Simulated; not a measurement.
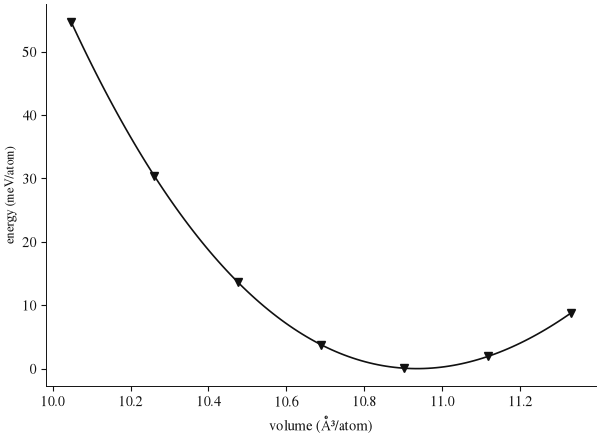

The plot gives the computed energy against volume for Co, space group P6_3/mmc (No. 194).

Starting cell:
```cif
data_structure
_symmetry_space_group_name_H-M 'P 1'
_symmetry_Int_Tables_number 1
_cell_length_a 2.4706
_cell_length_b 2.4706
_cell_length_c 8.0882
_cell_angle_alpha 90.000
_cell_angle_beta 90.000
_cell_angle_gamma 120.000
_cell_volume 42.75
loop_
_atom_site_label
_atom_site_type_symbol
_atom_site_fract_x
_atom_site_fract_y
_atom_site_fract_z
_atom_site_occupancy
Co1 Co 0.66667 0.33333 0.75000 1
Co2 Co 0.00000 0.00000 0.50000 1
Co3 Co 0.33333 0.66667 0.25000 1
Co4 Co 0.00000 0.00000 0.00000 1
```

How it was computed, with an electronic-structure code: plane-wave DFT, collinear spins; energies at scaled volumes of the given cell, shape and fractions fixed, counted from the fit's minimum, third-order Birch-Murnaghan fit. Level: PBE, collinear spin.

```json
{"setting": "k mesh", "value": "12×12×4"}
{"setting": "occupations", "value": "Fermi–Dirac"}
{"setting": "smearing width", "value": "0.05 eV"}
{"setting": "potentials", "value": "PseudoDojo standard"}
{"setting": "wave cutoff", "value": "1306 eV"}
{"setting": "density cutoff", "value": "5225 eV"}
```

From this curve and the settings, what does the calculation give for the pressure at the same points?

The pressure falls from 21.20 GPa at volume 10.05 Å³/atom to −6.86 GPa at 11.33 Å³/atom, and changes sign near 10.94 Å³/atom.

```
volume (Å³/atom)  pressure (GPa)
           10.05           21.20
           10.26           15.32
           10.47            9.92
           10.69            5.01
           10.90            0.61
           11.12           -3.32
           11.33           -6.86
```

Caveats: the atomic fractions, and in a volume scan the shape, are frozen while scaling, which makes layered, chain and framework solids too stiff.

The PBE equation of state behind this (4 atoms in its input) took 4.4 min on 2 threads of Arm Neoverse V1. The host was shared, and the program was a development build.
